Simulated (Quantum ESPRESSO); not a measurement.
## Electronic-structure run of TaF3

- system: TaF3 (4 atoms in the cell)
- method: Kohn-Sham DFT of a periodic cell, PBEsol, PseudoDojo 0.4.1 SR PBE standard, no spin polarisation (Quantum ESPRESSO 7.5)

The structure derives from an entry of the Crystallography Open Database.

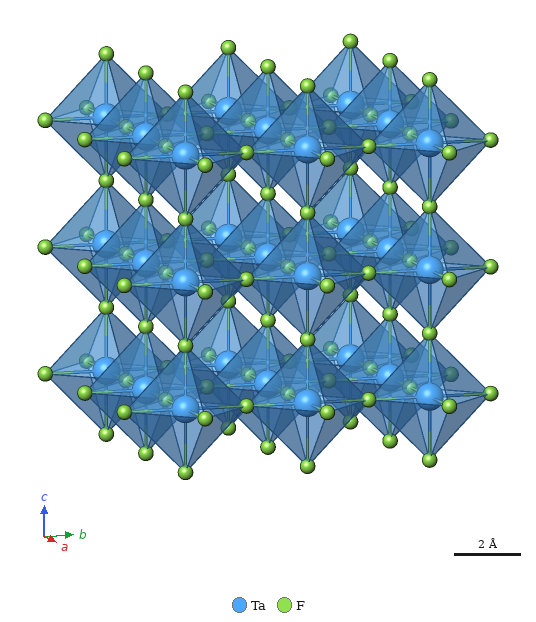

Figure 1. The structure (polyhedral view of the cell of the calculation, repeated 2 × 2 × 2, seen slightly off an axis; polyhedra are completed across the faces of the cell). An atom can appear more than once, as a periodic image.

## Input
```
&CONTROL
  calculation = 'scf'
  prefix = 'pwscf'
  outdir = './tmp'
  pseudo_dir = './pseudo'
  tprnfor = .true.
  tstress = .true.
  disk_io = 'low'
/
&SYSTEM
  ibrav = 0
  nat = 4
  ntyp = 2
  ecutwfc = 84
  nbnd = 25
  input_dft = 'pbesol'
  occupations = 'smearing'
  smearing = 'fd'
  degauss = 0.00367493
/
&ELECTRONS
  conv_thr = 8d-10
  electron_maxstep = 120
  mixing_beta = 0.5
/
ATOMIC_SPECIES
Ta   180.9479 Ta.upf
F     18.9984 F.upf
CELL_PARAMETERS bohr
   7.3721995574    0.0000000000    0.0000000000
   0.0000000000    7.3721995574    0.0000000000
   0.0000000000    0.0000000000    7.3721995574
ATOMIC_POSITIONS bohr
Ta     0.0000000000    0.0000000000    0.0000000000
F      0.0000000000    0.0000000000    3.6860997787
F      0.0000000000    3.6860997787    0.0000000000
F      3.6860997787    0.0000000000    0.0000000000
K_POINTS automatic
7 7 7 0 0 0
```

## File bands.in
```
&CONTROL
  calculation = 'bands'
  prefix = 'pwscf'
  outdir = './tmp'
  pseudo_dir = './pseudo'
  disk_io = 'low'
  verbosity = 'high'
/
&SYSTEM
  ibrav = 0
  nat = 4
  ntyp = 2
  ecutwfc = 84
  nbnd = 25
  input_dft = 'pbesol'
  occupations = 'smearing'
  smearing = 'fd'
  degauss = 0.00367493
/
&ELECTRONS
  conv_thr = 1d-08
  electron_maxstep = 120
  mixing_beta = 0.5
  diago_full_acc = .true.
  startingwfc = 'random'
/
ATOMIC_SPECIES
Ta   180.9479 Ta.upf
F     18.9984 F.upf
CELL_PARAMETERS bohr
   7.3721995574    0.0000000000    0.0000000000
   0.0000000000    7.3721995574    0.0000000000
   0.0000000000    0.0000000000    7.3721995574
ATOMIC_POSITIONS bohr
Ta     0.0000000000    0.0000000000    0.0000000000
F      0.0000000000    0.0000000000    3.6860997787
F      0.0000000000    3.6860997787    0.0000000000
F      3.6860997787    0.0000000000    0.0000000000
K_POINTS crystal
60
 0.0000000000  0.0000000000  0.0000000000 1
 0.0000000000  0.0714285714  0.0000000000 1
 0.0000000000  0.1428571429  0.0000000000 1
 0.0000000000  0.2142857143  0.0000000000 1
 0.0000000000  0.2857142857  0.0000000000 1
 0.0000000000  0.3571428571  0.0000000000 1
 0.0000000000  0.4285714286  0.0000000000 1
 0.0000000000  0.5000000000  0.0000000000 1
 0.0714285714  0.5000000000  0.0000000000 1
 0.1428571429  0.5000000000  0.0000000000 1
 0.2142857143  0.5000000000  0.0000000000 1
 0.2857142857  0.5000000000  0.0000000000 1
 0.3571428571  0.5000000000  0.0000000000 1
 0.4285714286  0.5000000000  0.0000000000 1
 0.5000000000  0.5000000000  0.0000000000 1
 0.4545454545  0.4545454545  0.0000000000 1
 0.4090909091  0.4090909091  0.0000000000 1
 0.3636363636  0.3636363636  0.0000000000 1
 0.3181818182  0.3181818182  0.0000000000 1
 0.2727272727  0.2727272727  0.0000000000 1
 0.2272727273  0.2272727273  0.0000000000 1
 0.1818181818  0.1818181818  0.0000000000 1
 0.1363636364  0.1363636364  0.0000000000 1
 0.0909090909  0.0909090909  0.0000000000 1
 0.0454545455  0.0454545455  0.0000000000 1
 0.0000000000  0.0000000000  0.0000000000 1
 0.0357142857  0.0357142857  0.0357142857 1
 0.0714285714  0.0714285714  0.0714285714 1
 0.1071428571  0.1071428571  0.1071428571 1
 0.1428571429  0.1428571429  0.1428571429 1
 0.1785714286  0.1785714286  0.1785714286 1
 0.2142857143  0.2142857143  0.2142857143 1
 0.2500000000  0.2500000000  0.2500000000 1
 0.2857142857  0.2857142857  0.2857142857 1
 0.3214285714  0.3214285714  0.3214285714 1
 0.3571428571  0.3571428571  0.3571428571 1
 0.3928571429  0.3928571429  0.3928571429 1
 0.4285714286  0.4285714286  0.4285714286 1
 0.4642857143  0.4642857143  0.4642857143 1
 0.5000000000  0.5000000000  0.5000000000 1
 0.4545454545  0.5000000000  0.4545454545 1
 0.4090909091  0.5000000000  0.4090909091 1
 0.3636363636  0.5000000000  0.3636363636 1
 0.3181818182  0.5000000000  0.3181818182 1
 0.2727272727  0.5000000000  0.2727272727 1
 0.2272727273  0.5000000000  0.2272727273 1
 0.1818181818  0.5000000000  0.1818181818 1
 0.1363636364  0.5000000000  0.1363636364 1
 0.0909090909  0.5000000000  0.0909090909 1
 0.0454545455  0.5000000000  0.0454545455 1
 0.0000000000  0.5000000000  0.0000000000 1
 0.5000000000  0.5000000000  0.0000000000 1
 0.5000000000  0.5000000000  0.0625000000 1
 0.5000000000  0.5000000000  0.1250000000 1
 0.5000000000  0.5000000000  0.1875000000 1
 0.5000000000  0.5000000000  0.2500000000 1
 0.5000000000  0.5000000000  0.3125000000 1
 0.5000000000  0.5000000000  0.3750000000 1
 0.5000000000  0.5000000000  0.4375000000 1
 0.5000000000  0.5000000000  0.5000000000 1
```

Launched with:
```bash
OMP_NUM_THREADS=1 mpirun -n 2 pw.x -nk 2 -in pw.in > pw.out
OMP_NUM_THREADS=1 mpirun -n 2 pw.x -nk 2 -in bands.in > bands.out
```

## Output
```
This program is part of the open-source Quantum ESPRESSO suite
     for quantum simulation of materials; please cite
         "P. Giannozzi et al., J. Phys.:Condens. Matter 21 395502 (2009);
         "P. Giannozzi et al., J. Phys.:Condens. Matter 29 465901 (2017);
         "P. Giannozzi et al., J. Chem. Phys. 152 154105 (2020);
          URL
     in publications or presentations arising from this work. More details at

     IMPORTANT: XC functional enforced from input :
     Exchange-correlation= PBESOL
                           (   1   4  10   8   0   0   0)
     Any further DFT definition will be discarded
     Please, verify this is what you really want

     Message from routine setup:
     using ibrav=0 with symmetry is DISCOURAGED, use correct ibrav instead

     K-points division:     npool     =       2
     Subspace diagonalization in iterative solution of the eigenvalue problem:
     a serial algorithm will be used

     G-vector sticks info
     --------------------
     sticks:   dense  smooth     PW     G-vecs:    dense   smooth      PW
     Sum        1457    1457    421                41851    41851    6403

     Using Slab Decomposition

     bravais-lattice index     =            0
     lattice parameter (alat)  =       7.3722  a.u.
     unit-cell volume          =     400.6741 (a.u.)^3
     number of atoms/cell      =            4
     number of atomic types    =            2
     number of electrons       =        34.00
     number of Kohn-Sham states=           25
     kinetic-energy cutoff     =      84.0000  Ry
     charge density cutoff     =     336.0000  Ry
     scf convergence threshold =      8.0E-10
     mixing beta               =       0.5000
     number of iterations used =            8  plain     mixing
     Exchange-correlation= PBESOL
                           (   1   4  10   8   0   0   0)

     celldm(1)=   7.372200  celldm(2)=   0.000000  celldm(3)=   0.000000
     celldm(4)=   0.000000  celldm(5)=   0.000000  celldm(6)=   0.000000

     crystal axes: (cart. coord. in units of alat)
               a(1) = (   1.000000   0.000000   0.000000 )
               a(2) = (   0.000000   1.000000   0.000000 )
               a(3) = (   0.000000   0.000000   1.000000 )

     reciprocal axes: (cart. coord. in units 2 pi/alat)
               b(1) = (  1.000000  0.000000  0.000000 )
               b(2) = (  0.000000  1.000000  0.000000 )
               b(3) = (  0.000000  0.000000  1.000000 )

     PseudoPot. # 1 for Ta read from file:
     Ta.upf
     Pseudo is Norm-conserving + core correction, Zval = 13.0
     Generated using ONCVPSP code by D. R. Hamann
     Using radial grid of 1450 points,  8 beta functions with:
                l(1) =   0
                l(2) =   0
                l(3) =   1
                l(4) =   1
                l(5) =   2
                l(6) =   2
                l(7) =   3
                l(8) =   3

     PseudoPot. # 2 for F  read from file:
     F.upf
     Pseudo is Norm-conserving + core correction, Zval =  7.0
     Generated using ONCVPSP code by D. R. Hamann
     Using radial grid of  832 points,  5 beta functions with:
                l(1) =   0
                l(2) =   0
                l(3) =   1
                l(4) =   1
                l(5) =   2

     atomic species   valence    mass     pseudopotential
     Ta               13.00   180.94790     Ta( 1.00)
     F                 7.00    18.99840     F ( 1.00)

     48 Sym. Ops., with inversion, found

   Cartesian axes

     site n.     atom                  positions (alat units)
         1        Ta     tau(   1) = (   0.0000000   0.0000000   0.0000000  )
         2        F      tau(   2) = (   0.0000000   0.0000000   0.5000000  )
         3        F      tau(   3) = (   0.0000000   0.5000000   0.0000000  )
         4        F      tau(   4) = (   0.5000000   0.0000000   0.0000000  )

     number of k points=    20  Fermi-Dirac smearing, width (Ry)=  0.0037
                       cart. coord. in units 2pi/alat
        k(    1) = (   0.0000000   0.0000000   0.0000000), wk =   0.0058309
        k(    2) = (   0.0000000   0.0000000   0.1428571), wk =   0.0349854
        k(    3) = (   0.0000000   0.0000000   0.2857143), wk =   0.0349854
        k(    4) = (   0.0000000   0.0000000   0.4285714), wk =   0.0349854
        k(    5) = (   0.0000000   0.1428571   0.1428571), wk =   0.0699708
        k(    6) = (   0.0000000   0.1428571   0.2857143), wk =   0.1399417
        k(    7) = (   0.0000000   0.1428571   0.4285714), wk =   0.1399417
        k(    8) = (   0.0000000   0.2857143   0.2857143), wk =   0.0699708
        k(    9) = (   0.0000000   0.2857143   0.4285714), wk =   0.1399417
        k(   10) = (   0.0000000   0.4285714   0.4285714), wk =   0.0699708
        k(   11) = (   0.1428571   0.1428571   0.1428571), wk =   0.0466472
        k(   12) = (   0.1428571   0.1428571   0.2857143), wk =   0.1399417
        k(   13) = (   0.1428571   0.1428571   0.4285714), wk =   0.1399417
        k(   14) = (   0.1428571   0.2857143   0.2857143), wk =   0.1399417
        k(   15) = (   0.1428571   0.2857143   0.4285714), wk =   0.2798834
        k(   16) = (   0.1428571   0.4285714   0.4285714), wk =   0.1399417
        k(   17) = (   0.2857143   0.2857143   0.2857143), wk =   0.0466472
        k(   18) = (   0.2857143   0.2857143   0.4285714), wk =   0.1399417
        k(   19) = (   0.2857143   0.4285714   0.4285714), wk =   0.1399417
        k(   20) = (   0.4285714   0.4285714   0.4285714), wk =   0.0466472

     Dense  grid:    41851 G-vectors     FFT dimensions: (  45,  45,  45)

     Initial potential from superposition of free atoms

     starting charge      33.9991, renormalised to      34.0000
     Starting wfcs are   22 randomized atomic wfcs +    3 random wfcs

     Self-consistent Calculation

     iteration #  1     ecut=    84.00 Ry     beta= 0.50
     Davidson diagonalization with overlap
     ethr =  1.00E-02,  avg # of iterations =  5.2

     Threshold (ethr) on eigenvalues was too large:
     Diagonalizing with lowered threshold

     Davidson diagonalization with overlap
     ethr =  7.57E-04,  avg # of iterations =  1.0

     total energy              =    -277.48155107 Ry
     estimated scf accuracy    <       0.25140978 Ry

     iteration #  2     ecut=    84.00 Ry     beta= 0.50
     Davidson diagonalization with overlap
     ethr =  7.39E-04,  avg # of iterations =  2.0

     total energy              =    -277.54368489 Ry
     estimated scf accuracy    <       0.04048049 Ry

     iteration #  3     ecut=    84.00 Ry     beta= 0.50
     Davidson diagonalization with overlap
     ethr =  1.19E-04,  avg # of iterations =  3.0

     total energy              =    -277.55066743 Ry
     estimated scf accuracy    <       0.00298773 Ry

     iteration #  4     ecut=    84.00 Ry     beta= 0.50
     Davidson diagonalization with overlap
     ethr =  8.79E-06,  avg # of iterations =  2.6

     total energy              =    -277.55089486 Ry
     estimated scf accuracy    <       0.00018200 Ry

     iteration #  5     ecut=    84.00 Ry     beta= 0.50
     Davidson diagonalization with overlap
     ethr =  5.35E-07,  avg # of iterations =  2.4

     total energy              =    -277.55090972 Ry
     estimated scf accuracy    <       0.00000553 Ry

     iteration #  6     ecut=    84.00 Ry     beta= 0.50
     Davidson diagonalization with overlap
     ethr =  1.63E-08,  avg # of iterations =  2.1

     total energy              =    -277.55091116 Ry
     estimated scf accuracy    <       0.00000043 Ry

     iteration #  7     ecut=    84.00 Ry     beta= 0.50
     Davidson diagonalization with overlap
     ethr =  1.26E-09,  avg # of iterations =  1.1

     total energy              =    -277.55091114 Ry
     estimated scf accuracy    <       0.00000014 Ry

     iteration #  8     ecut=    84.00 Ry     beta= 0.50
     Davidson diagonalization with overlap
     ethr =  4.18E-10,  avg # of iterations =  2.1

     total energy              =    -277.55091121 Ry
     estimated scf accuracy    <       0.00000003 Ry

     iteration #  9     ecut=    84.00 Ry     beta= 0.50
     Davidson diagonalization with overlap
     ethr =  1.03E-10,  avg # of iterations =  2.0

     End of self-consistent calculation

          k = 0.0000 0.0000 0.0000 (  5185 PWs)   bands (ev):

   -59.9376 -26.8406 -26.8406 -26.8406 -18.9148 -18.6046 -18.6046  -0.0911
    -0.0911  -0.0911   0.8433   0.8433   0.8433   0.8628   0.8628   0.8628
     8.8095   8.8095   8.8095   9.5677  12.6620  12.6620  18.6669  18.6669
    18.9738

          k = 0.0000 0.0000 0.1429 (  5201 PWs)   bands (ev):

   -59.9373 -26.9187 -26.8395 -26.8395 -18.8565 -18.6034 -18.4319  -0.4875
    -0.0831  -0.0831   0.5719   0.7160   0.7160   0.8169   0.8581   0.8581
     8.8259   9.1143   9.1143   9.8766  12.6869  13.2006  17.2221  18.8385
    19.0286

          k = 0.0000 0.0000 0.2857 (  5194 PWs)   bands (ev):

   -59.9366 -27.0843 -26.8369 -26.8369 -18.8164 -18.6005 -17.9400  -1.6093
    -0.0556  -0.0556   0.2995   0.4289   0.4289   0.7581   0.8618   0.8618
     8.8631   9.8012   9.8012  10.6612  12.7403  13.8253  16.1205  19.2614
    19.5814

          k = 0.0000 0.0000 0.4286 (  5198 PWs)   bands (ev):

   -59.9360 -27.2086 -26.8348 -26.8348 -18.8042 -18.5983 -17.5072  -2.5148
     0.0055   0.0055   0.1776   0.1781   0.1781   0.7118   0.8651   0.8651
     8.8934  10.3623  10.3623  11.7498  12.7810  13.0093  16.2557  19.6483
    20.3173

          k = 0.0000 0.1429 0.1429 (  5217 PWs)   bands (ev):

   -59.9370 -26.9181 -26.9169 -26.8383 -18.7844 -18.4833 -18.3918  -0.4946
    -0.4703  -0.0754   0.2775   0.6437   0.6775   0.7130   0.7660   0.9162
     9.1168   9.1445   9.3946  10.1824  12.9657  13.5149  17.3796  17.3833
    19.0897

          k = 0.0000 0.1429 0.2857 (  5220 PWs)   bands (ev):

   -59.9363 -27.0830 -26.9148 -26.8357 -18.7440 -18.4429 -17.9379  -1.6049
    -0.4740  -0.1373  -0.0490   0.4202   0.4998   0.6943   0.7433   0.9557
     9.1675   9.8189  10.0458  10.9461  13.1020  14.1587  16.2284  17.8958
    19.5201

          k = 0.0000 0.1429 0.4286 (  5220 PWs)   bands (ev):

   -59.9357 -27.2073 -26.9126 -26.8336 -18.7334 -18.4385 -17.5060  -2.5119
    -0.4770  -0.3535   0.0103   0.1746   0.4038   0.6998   0.7449   0.9484
     9.1984  10.3813  10.5853  12.0109  13.0498  13.4580  16.3686  18.7724
    19.7631

          k = 0.0000 0.2857 0.2857 (  5213 PWs)   bands (ev):

   -59.9356 -27.0810 -27.0793 -26.8331 -18.7109 -17.9768 -17.9030  -1.6084
    -1.5780  -0.6794  -0.0269   0.3399   0.5213   0.5511   0.5527   1.1847
     9.8344   9.8814  10.6227  11.6451  13.4450  15.0689  16.5600  16.5719
    19.6140

          k = 0.0000 0.2857 0.4286 (  5208 PWs)   bands (ev):

   -59.9350 -27.2044 -27.0779 -26.8310 -18.7025 -17.9383 -17.5032  -2.5054
    -1.5806  -0.9641   0.0229   0.1545   0.4540   0.5069   0.5495   1.2884
     9.8902  10.4253  11.0930  12.6048  13.4369  14.6011  16.7697  17.2429
    18.8655

          k = 0.0000 0.4286 0.4286 (  5218 PWs)   bands (ev):

   -59.9345 -27.2022 -27.2019 -26.8289 -18.6948 -17.5067 -17.4962  -2.5072
    -2.4923  -1.2595   0.0450   0.0967   0.3636   0.4694   0.4718   1.4643
    10.4564  10.4668  11.4838  13.2038  14.0865  15.1903  15.9870  17.3094
    18.0027

          k = 0.1429 0.1429 0.1429 (  5227 PWs)   bands (ev):

   -59.9367 -26.9175 -26.9157 -26.9157 -18.6463 -18.3905 -18.3905  -0.5012
    -0.4656  -0.4656   0.2374   0.3226   0.3226   0.8209   0.8209   0.9634
     9.3770   9.4297   9.4297  10.4854  13.5471  13.5471  17.4934  17.5487
    17.5487

          k = 0.1429 0.1429 0.2857 (  5201 PWs)   bands (ev):

   -59.9360 -27.0818 -26.9142 -26.9130 -18.5693 -18.3877 -17.9358  -1.6006
    -0.4877  -0.4504  -0.1821  -0.0434   0.3044   0.8007   0.8529   1.0136
     9.4492  10.0460  10.0833  11.2352  13.6158  14.3458  16.3255  17.9464
    18.0625

          k = 0.1429 0.1429 0.4286 (  5202 PWs)   bands (ev):

   -59.9354 -27.2060 -26.9120 -26.9108 -18.5558 -18.3855 -17.5048  -2.5091
    -0.5262  -0.4124  -0.3678  -0.2995   0.3113   0.7581   0.8637   1.0176
     9.4818  10.5850  10.6262  12.2955  13.5577  13.6672  16.4576  18.7199
    18.8687

          k = 0.1429 0.2857 0.2857 (  5209 PWs)   bands (ev):

   -59.9353 -27.0798 -27.0781 -26.9109 -18.4842 -17.9729 -17.9018  -1.6050
    -1.5732  -0.6758  -0.4489  -0.1203  -0.0689   0.8818   0.8893   1.1922
    10.0752  10.1329  10.6454  11.9325  14.0844  15.1760  16.5708  16.6694
    18.3456

          k = 0.1429 0.2857 0.4286 (  5199 PWs)   bands (ev):

   -59.9347 -27.2031 -27.0766 -26.9088 -18.4745 -17.9360 -17.5020  -2.5027
    -1.5767  -0.9562  -0.4345  -0.3379  -0.0812   0.8725   0.9003   1.2925
    10.1385  10.6511  11.1220  12.9270  13.9540  14.8086  16.7983  17.1502
    18.7279

          k = 0.1429 0.4286 0.4286 (  5224 PWs)   bands (ev):

   -59.9342 -27.2009 -27.2006 -26.9066 -18.4657 -17.5055 -17.4950  -2.5054
    -2.4887  -1.2487  -0.4233  -0.3807  -0.2623   0.8892   0.8908   1.4655
    10.6853  10.6981  11.5207  13.8032  14.3049  15.4004  15.9206  17.3231
    18.0230

          k = 0.2857 0.2857 0.2857 (  5214 PWs)   bands (ev):

   -59.9346 -27.0778 -27.0752 -27.0752 -18.0272 -17.8991 -17.8991  -1.5959
    -1.5959  -1.5423  -0.7219  -0.5966  -0.5966   1.1242   1.1242   1.2432
    10.6231  10.7258  10.7258  12.5733  15.4030  15.4030  16.3693  17.0948
    17.0948

          k = 0.2857 0.2857 0.4286 (  5212 PWs)   bands (ev):

   -59.9340 -27.2001 -27.0746 -27.0730 -17.9831 -17.8969 -17.4992  -2.4965
    -1.5859  -1.5466  -0.9736  -0.8757  -0.6204   1.1632   1.2267   1.3299
    10.7309  11.1413  11.2313  13.4442  14.9862  15.5579  16.6233  16.9946
    18.0396

          k = 0.2857 0.4286 0.4286 (  5211 PWs)   bands (ev):

   -59.9335 -27.1979 -27.1976 -27.0715 -17.9384 -17.5026 -17.4923  -2.5013
    -2.4808  -1.5552  -1.2243  -0.9088  -0.9000   1.2746   1.2805   1.4683
    11.2314  11.2522  11.6199  14.0360  15.5329  16.0419  16.1486  17.3625
    17.9438

          k = 0.4286 0.4286 0.4286 (  5214 PWs)   bands (ev):

   -59.9329 -27.1957 -27.1953 -27.1953 -17.5073 -17.4902 -17.4902  -2.4979
    -2.4979  -2.4611  -1.2152  -1.1958  -1.1958   1.4612   1.4612   1.4786
    11.6852  11.7301  11.7301  13.9097  16.3817  17.0091  17.0091  17.5539
    17.5539

     the Fermi energy is    10.0654 ev

!    total energy              =    -277.55091121 Ry
     estimated scf accuracy    <          3.8E-10 Ry
     smearing contrib. (-TS)   =      -0.00240475 Ry
     internal energy E=F+TS    =    -277.54850647 Ry

     The total energy is F=E-TS. E is the sum of the following terms:
     one-electron contribution =    -156.63443249 Ry
     hartree contribution      =      93.29386742 Ry
     xc contribution           =     -62.25514039 Ry
     ewald contribution        =    -151.95280100 Ry

     convergence has been achieved in   9 iterations

     Forces acting on atoms (cartesian axes, Ry/au):

     atom    1 type  1   force =     0.00000000    0.00000000    0.00000000
     atom    2 type  2   force =     0.00000000    0.00000000    0.00000000
     atom    3 type  2   force =     0.00000000    0.00000000    0.00000000
     atom    4 type  2   force =     0.00000000    0.00000000    0.00000000

     Total force =     0.000000     Total SCF correction =     0.000000

     Computing stress (Cartesian axis) and pressure

          total   stress  (Ry/bohr**3)                   (kbar)     P=      200.96
   0.00136612   0.00000000   0.00000000          200.96        0.00        0.00
   0.00000000   0.00136612   0.00000000            0.00      200.96        0.00
   0.00000000   0.00000000   0.00136612            0.00        0.00      200.96

=------------------------------------------------------------------------------=
   JOB DONE.
=------------------------------------------------------------------------------=
```

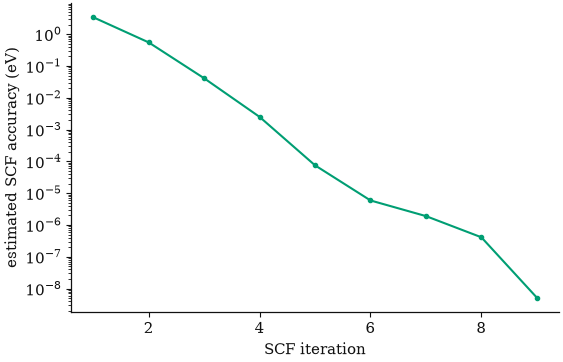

Figure 2. Convergence of the self-consistent field: estimated SCF accuracy against the iteration. The field takes 9 iterations in all.

## Results in brief

```tsv
quantity	value
outcome	converged
space group (tolerance 0.01 Å)	Pm-3m (221)
electrons treated	34
free energy	−3776.2725 eV
Fermi energy	10.065 eV
gap on the k-point mesh	none (metallic)
pressure	20.10 GPa
largest force (length of the vector)	under 0.001 eV/Å
hardware	2 threads of Arm Neoverse V2, 24 GiB of memory available, shared host
wall time	70 s (CPU time 2.3 min)
peak memory	0.24 GiB
```

## Remarks

Further notes kept with the run: potentials made for another functional. Points of doubt noted for this run: potentials made for another functional. Spin–orbit coupling is left out, which matters for Ta. The cell is under a pressure of 20 GPa at this level, so it is not at its volume of zero pressure.
